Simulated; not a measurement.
# SiO2: what the fields show

```
Si O
1.0
     4.18541    0.00000    0.00000
     0.00000    4.18541    0.00000
     0.00000    0.00000    2.66874
Si O
2 4
Direct
  0.50000 0.50000 0.50000
  0.00000 0.00000 0.00000
  0.70656 0.68121 0.00000
  0.20656 0.81879 0.50000
  0.29344 0.31879 0.00000
  0.79344 0.18121 0.50000
```

Space group Pnnm; a cell that goes back to a database of computed crystals (as listed there, or changed since), not necessarily the ambient phase.

These are results of an electronic-structure code, DFT r2SCAN, scalar-relativistic, plane waves, PAW, not measurements.

In a PAW calculation such maps are meaningful between the atoms, not at the nuclei.

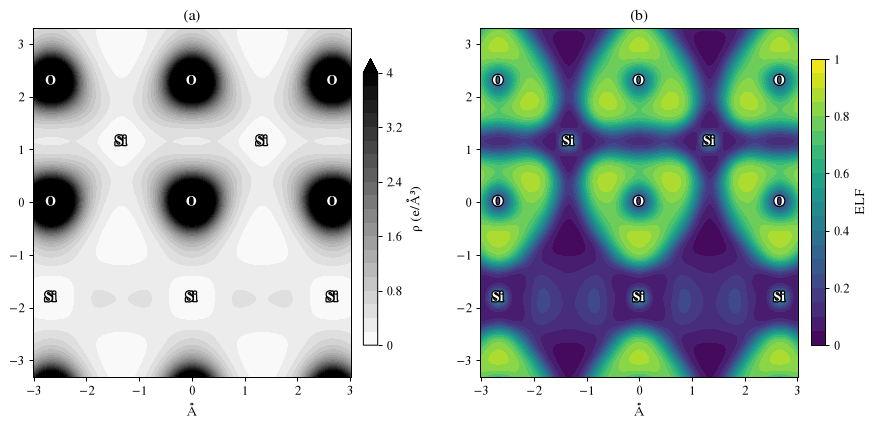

Figure 1. (a) valence electron density; (b) electron localisation function on the (110) plane of the conventional cell.

Read the bonding off the picture.

Answer. The section cuts through Si and O sites. Si–O (1.76 Å): the density is about 0.96 e/Å³ at the midpoint; the ELF peaks at about 0.85 between the atoms. Si–O (1.81 Å): ρ at the midpoint is about 0.84 e/Å³; the ELF peaks at about 0.90 between the atoms. Between the atoms the lowest density in this plane is 0.09 e/Å³.

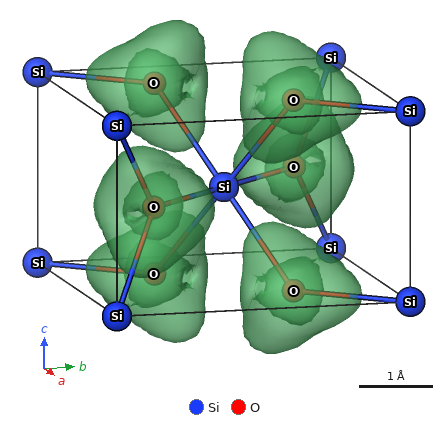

Figure 2. Isosurface of the electron localisation function at 0.75 (green), seen slightly off an axis. Core shells and regions of very low density are left out. Sticks mark near contacts.

Describe the localisation domains.

Answer. The ELF exceeds this value in four regions on O in which the atom's valence shell and bonds are merged, counted in one cell of 6 atoms. Any copies at cell faces, edges or corners count once.

Metal or insulator at this level of theory?

Answer. It is gapped, with a Kohn–Sham gap of 6.5 eV on the k-point mesh, an upper bound to the gap of this method.

Run time: the r2SCAN single point behind this (6 atoms in its input) took 6.7 s (wall time) on 2 threads of Intel Xeon Platinum 8259CL (Skylake/Cascade Lake), with a peak memory of 0.51 GiB. Command: `dft run input.yaml --threads 2 --pin off --max-ram 5120MiB --backend cpu --events-out ev --progress --plain --runs-dir out`. The host was shared, and the program was a development build.
